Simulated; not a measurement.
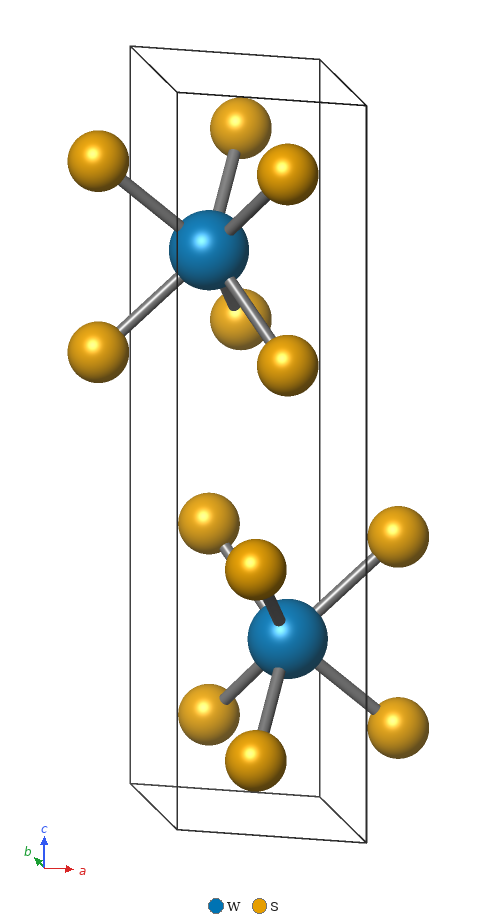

An orthographic ball-and-stick view of the structure, slightly off an axis. Atoms at the boundary of the unit cell (the box) are drawn once for each face, edge or corner they touch. Some atoms of the next cells are drawn as well. Cell: a = 3.15 Å, b = 3.15 Å, c = 12.15 Å, α = 90.00°, β = 90.00°, γ = 120.00°.

Origin of the cell: a structure listed in the Materials Project. Earlier steps of the study may have refined or changed the cell and positions. It was run through an electronic-structure code as a DFT input.

What is this?

The formula is WS2. Within 0.01 Å the space group is P6_3/mmc (No. 194), primitive hexagonal: 2H molybdenite (MoS₂) type. It has 6 atoms to the cell (2 W, 4 S). Around each W lie six S in a trigonal prismatic arrangement at about 2.4 Å. S bonds to three W in a trigonal pyramidal arrangement at about 2.4 Å. Some metal-metal contacts may not be counted. The contacts within bonding distance build WS2 layers parallel to (001).

Theory: DFT PBE+D3(BJ), scalar-relativistic, plane waves, PAW. Numerical settings: a cutoff energy of 420 eV, k-grid 12×12×4, Gaussian smearing of 0.02 eV, no spin polarisation.

What is the electronic character?

A semiconductor at this level, with a gap of 0.89 eV, indirect.

What does a Bader analysis give?

W +1.36 e; S -0.68 e.

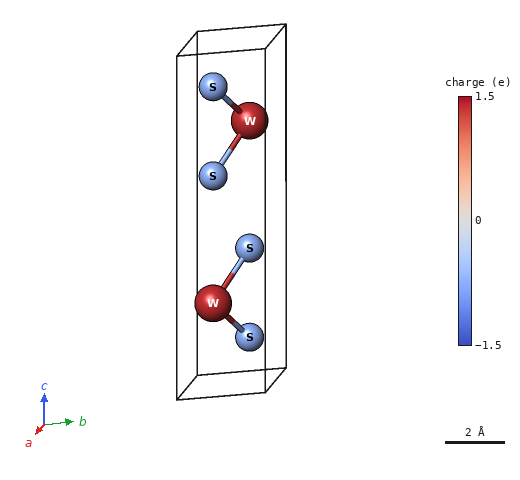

The atoms coloured by those charges. The run's cell of 6 atoms is drawn.

Can this geometry be taken as optimised?

Yes. All forces vanish to within 0.01 eV/Å. The pressure is 0.0 GPa, close to zero.

Cost: a run of the PBE+D3(BJ) single point behind this (6 atoms in its input) took 92 s of wall time on one thread of Arm Neoverse V2, with a peak memory of 0.6 GiB. The command was `dft run input.yaml --threads 1 --pin off --max-ram 2560MiB --backend cpu --events-out ev --progress --plain --runs-dir out`. The host was shared, and the program was a development build.
